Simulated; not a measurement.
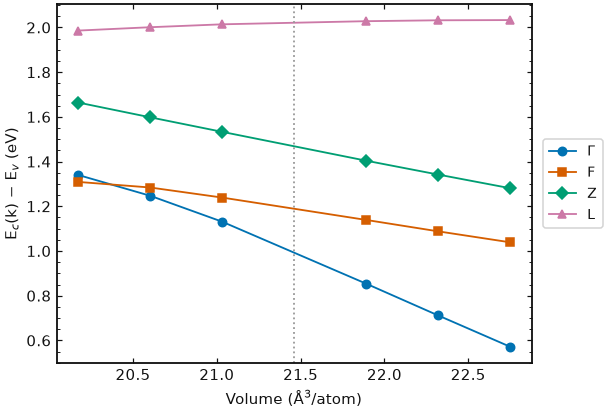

Lowest conduction level at each named k point, counted from the valence-band top at Γ. In reduced coordinates of the cell that was run, F is (0.5, 0.5, 0), Z is (0.5, 0.5, 0.5) and L is (0.5, 0, 0). One run is left out (dotted line).

System: Ga₂AsP, space group R3m (No. 160), 4 atoms in the primitive cell. The cell is scaled at fixed shape and fractional positions. At 21.46 Å³/atom, a = 3.930 Å, c = 19.252 Å (hexagonal axes). Computed with an electronic-structure code: PBE, built-in PAW, no spin polarisation, no spin-orbit coupling, 8×8×8 k mesh, 420 eV cutoff.

```csv
volume,Γ (eV),F (eV),Z (eV),L (eV),pressure (GPa)
20.17 Å³/atom,1.34,1.31,1.66,1.99,8.4
20.60 Å³/atom,1.25,1.28,1.60,2.00,6.3
21.03 Å³/atom,1.13,1.24,1.53,2.01,4.4
21.89 Å³/atom,0.85,1.14,1.40,2.03,1.1
22.32 Å³/atom,0.71,1.09,1.34,2.03,−0.2
22.75 Å³/atom,0.57,1.04,1.28,2.03,−1.5
```

Question: What does the missing run, at 21.46 Å³/atom, give?

Answer: Fits through the other points against the logarithm of the volume give 1.00 eV at Γ (a parabola), 1.19 eV at F (a parabola), 1.47 eV at Z (a straight line) and 2.02 eV at L (a straight line). The run itself gives 1.00, 1.19, 1.47 and 2.02 eV, within 0.01 eV of the estimates.

Question: What are the deformation potentials dE/d ln V?

Answer: Straight lines against ln V have slopes of −6.5 eV at Γ, −2.3 eV at F, −3.2 eV at Z and +0.4 eV at L. The points bend away from straight lines by up to 0.04 eV, so these are means over the range.

Spin-orbit coupling is left out, which matters for As. LDA, GGA and most meta-GGA functionals understate gaps. The cell comes from a database of computed structures, and whether it is the stable form of this composition wasn't checked.

Time and hardware: 7 timed runs behind this (PBE single point; inputs of 4 atoms) took 8.5 to 12 s of wall time each (median 9.3 s), on one thread of Intel Xeon at 2.3 GHz. Launch command: `dft run input.yaml --threads 1 --pin off --max-ram 3584MiB --backend cpu --events-out ev --progress --plain --runs-dir out`. The hosts were shared with other jobs. The program was a development build.
